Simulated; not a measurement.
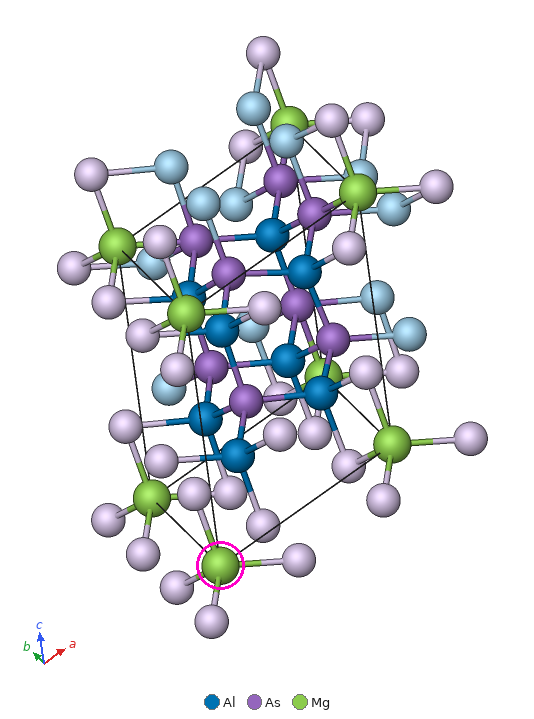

Drawn in the ball-and-stick manner and seen slightly off an axis. Thin lines show the simulation cell, with boundary atoms drawn in all their periodic places. Neighbours across the faces are drawn wherever a bond reaches them, in fainter colours.

Cell dimensions are a = 8.027 Å, b = 8.027 Å, c = 8.027 Å, α = 60.00°, β = 60.00°, γ = 60.00°.

The composition is MgAl8As8.

How is Al coordinated?

Each Al has four As in a tetrahedral arrangement at about 2.4 to 2.5 Å.

Name the atom inside the ring and give its neighbours.

It is the only magnesium atom in the cell, bonded to four As in a tetrahedral arrangement at about 2.5 Å.

Describe the connectivity.

The bonds build a three-dimensional framework.

The model was built from a structure listed in the Materials Project, repeated into a supercell with a point defect put in. Later steps of the study changed the cell or its atoms. It was the input of a calculation with the program.

Run time: a run of the PBEsol path search behind this (17 atoms in its input) took 5.8 min (wall time) on 4 threads of Arm Neoverse V2, with a peak memory of 2.1 GiB. The host was shared with other jobs. The program was a development build.
